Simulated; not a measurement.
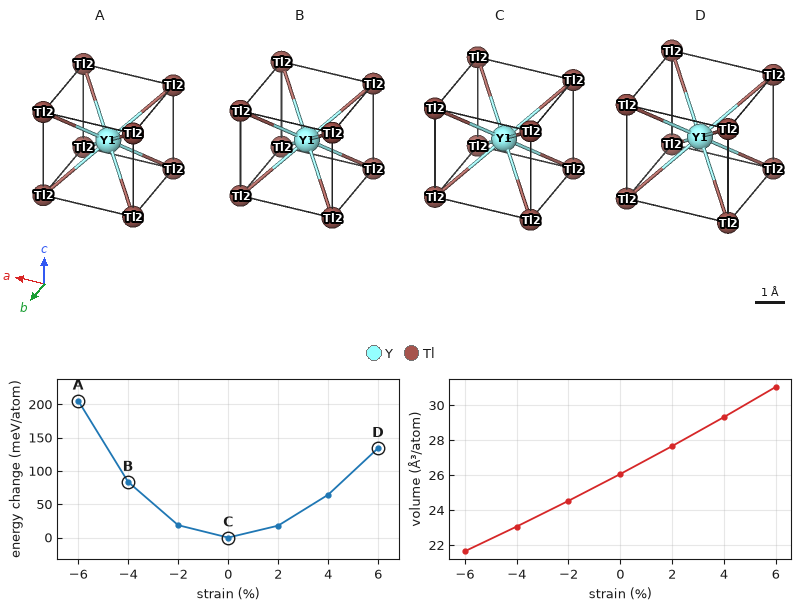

Members of a series of calculations on solid YTl (set up in Pm-3m), marked on the first curve. A ball-and-stick model of the cell of the calculation, seen from a free direction.

These are results of an electronic-structure code, DFT PBEsol, scalar-relativistic, plane waves, PAW, not measurements. Settings: plane-wave cutoff 420 eV; k-point mesh 14 × 14 × 14; occupations gaussian; smearing width 0.1 eV; no spin polarisation.

### Describe the series.

Equal strain along all axes, cell held, atoms relaxed. A (strain −6.0 %): energy change 206 meV/atom, volume 21.65 Å³ per atom. B (strain −4.0 %): energy change 83.5 meV/atom, volume 23.06 Å³ per atom. C (strain 0.0 %): energy change 0.0 meV/atom, volume 26.07 Å³ per atom. D (strain 6.0 %): energy change 134 meV/atom, volume 31.05 Å³ per atom. The rest compares A with D. The drawn cell changes as follows: a = b = c 3.512 → 3.960 Å (+12.8 %); the volume changes by +43.4 %. Some distances before and after: Tl–Y 3.041 → 3.429 Å.

Cost: 7 of the runs behind this (PBEsol single point; inputs of 2 atoms) took 3 to 6.3 s of wall time each (median 4.2 s), on one thread of Arm Neoverse V1 or Arm Neoverse V2. The hosts were shared with other jobs. The program was a development build.
